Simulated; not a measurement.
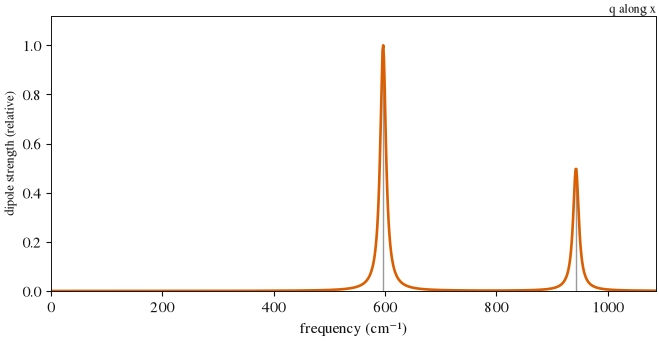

Plotted: polar optical modes, transverse and longitudinal, approaching the zone centre along x. Lines are broadened by Lorentzians of 12 cm⁻¹ full width; the spectrum is scaled to its strongest line.

Calculation: optical phonons of an insulator on the approach to the zone centre along x, y and z with the field of polar modes, imaginary frequencies are negative, field response on a mesh refined by the program; plane waves with PAW datasets. Level: LDA, no spin polarisation.

### For which of these solids was it computed?
A. BN, F-43m (No. 216), 5.8 Å³/atom
B. NaCl, Fm-3m (No. 225), 19.8 Å³/atom
C. NaH, Fm-3m (No. 225), 12.5 Å³/atom

C, NaH: strongest line at 596.5, highest clear line at 942.9 cm⁻¹. The others give: BN, strongest line at 1064.7, highest clear line at 1294.5 cm⁻¹; NaCl, strongest line at 201.7, highest clear line at 279.2 cm⁻¹.

Timing: 3 timed runs behind this (LDA phonon) took 20 to 22 s of wall time each, on one thread of Arm Neoverse N1. The hosts were shared with other jobs. The program was a development build.
